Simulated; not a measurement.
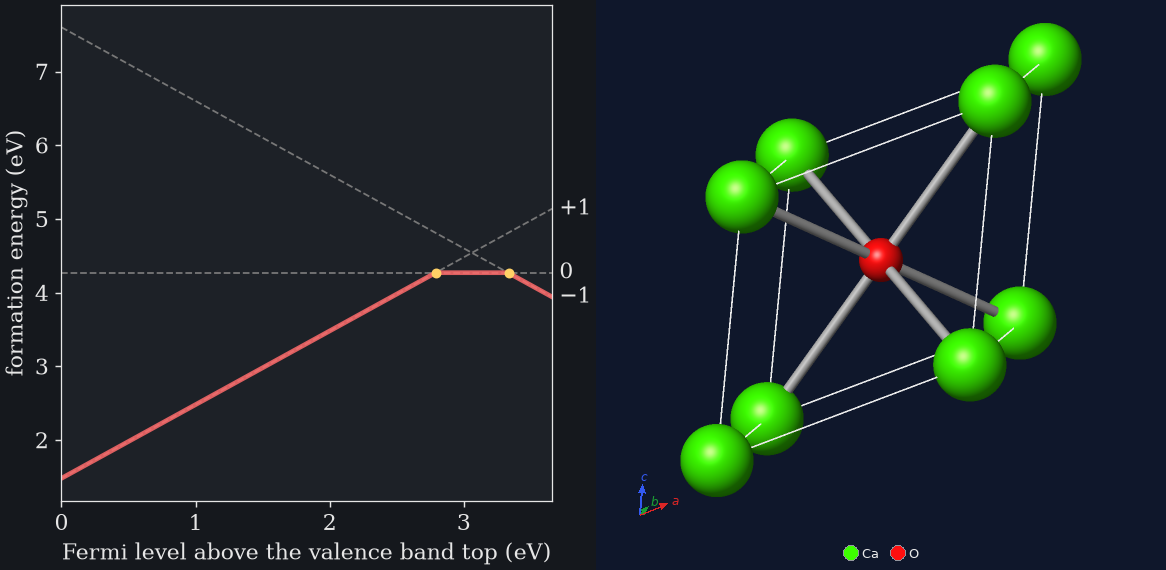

How it was computed, with an electronic-structure code: charge states of a point defect in a periodic supercell, each relaxed, energies over the elements' standard states with the Fermi level at the host's valence band top, point-charge and potential alignment terms added, no band filling term, levels over that top; plane waves with PAW datasets; energies extrapolated to zero smearing. Level: PBE, allowed.

- host atoms in supercell: 32
- wave cutoff: 420 eV
- k mesh: 2×2×2
- occupations: Gaussian
- smearing width: 0.01 eV
- k shift: (0.5, 0.5, 0.5) (mesh steps)
- start displacement: 0 Å
- defect kind: substitution
- removed element: Ca
- added element: Cr
- defect place: (0, 0, 0) (fraction of the host cell vector)
- host gap: 3.658 eV
- static dielectric xx yy zz: (16.74, 16.74, 16.74)

Structure:
```xyz
2
Lattice="0.0000 2.4154 2.4154 2.4154 0.0000 2.4154 2.4154 2.4154 0.0000" Properties=species:S:1:pos:R:3 pbc="T T T"
Ca    0.0000    0.0000    0.0000
O     2.4154    2.4154    2.4154
```

Caption: Formation energy of each charge state against the Fermi level for substitution (removed Ca, added Cr) in CaO. The thick line follows the lowest charge state; the axis spans the host's computed gap. The cell is drawn beside the plot.

The stable charge changes at 2.79 eV (+1/0) and 3.33 eV (0/−1) above the valence band top. Of the charges run, the lowest is +1 at the valence band top, +1 at mid-gap and −1 at the conduction band bottom, 3.66 eV higher. With the Fermi level at mid-gap the formation energy is 3.3 eV against the elements' standard states.

Keep in mind: a crossing between the sampled k points may be missed; another magnetic order may lie lower; charged cell in a neutralising background; coarse k mesh; narrow smearing for a metal; potential alignment in doubt; small supercell; symmetry that the supercell leaves at the site kept.

Wall-clock times with 32 atoms in the input: PBE single point, 3.3 s; PBE relaxation (3 runs), 49 to 62 s each. They ran on 4 threads of Arm Neoverse V2. Launch command: `dft run input.yaml --threads 4 --pin off --max-ram 6144MiB --backend cpu --events-out ev --progress --plain --runs-dir out`. This isn't a like-for-like benchmark. The machines were shared, so the times are rough. The program was a development build.
